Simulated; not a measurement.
One cell, run at 5 values of the smearing width.
The run: TiSi (Amm2, 2 atoms in the cell), by the program, DFT r2SCAN, scalar-relativistic, plane waves, PAW; cutoff 500 eV, 6×8×8 k-mesh, Gaussian smearing.
ΔE is the free energy less its value at the smallest setting, 0.01 eV.
Dashed lines or grey bands mark the tolerance: 1 meV/atom, 0.1 GPa and 0.005 eV/Å.
Values: 0.4 eV, 0.2 eV, 0.1 eV, 0.05 eV and 0.01 eV.

How do the results converge (to 1 meV/atom, 0.1 GPa and 0.005 eV/Å)?

Answer. The free energy is within 1 meV/atom of the smallest setting's value from 0.05 eV down. It is off by −26 meV/atom at 0.4 eV, −7.1 meV/atom at 0.2 eV and −2 meV/atom at 0.1 eV. The pressure is within 0.1 GPa of the smallest setting's value from 0.2 eV down. It is −1.57 GPa at 0.4 eV and −1.74 GPa at 0.01 eV. The largest force is within 0.005 eV/Å of the smallest setting's value from 0.1 eV down. It is 0.048 eV/Å at 0.4 eV, 0.043 eV/Å at 0.2 eV and 0.035 eV/Å at 0.01 eV. The free energy falls with the width because it holds the −TS term of the fractional occupations.

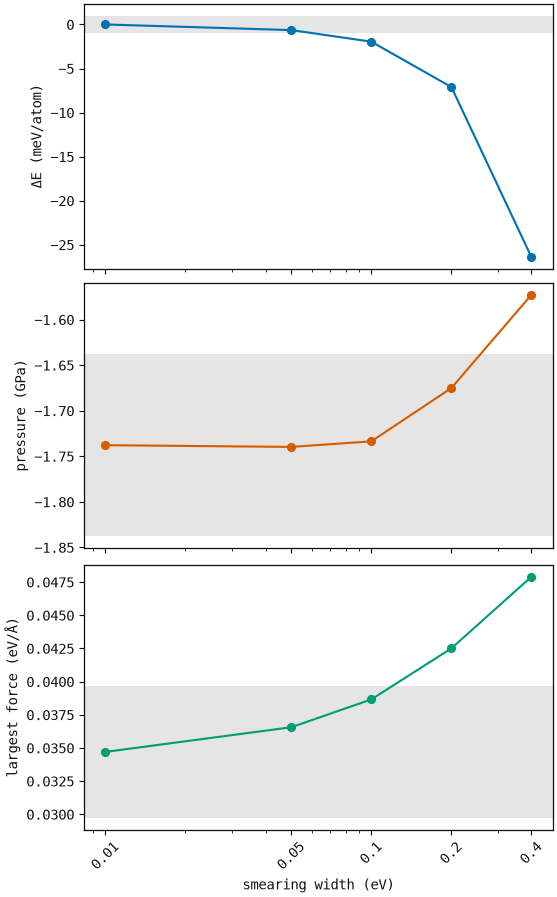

Run times: 5 timed runs behind this (r2SCAN single point; inputs of 2 atoms) took 4.3 to 7.2 s of wall time each (median 5.3 s), on one thread of virtual AMD Turin (Zen 5). The hosts were shared with other jobs. The program was a development build.
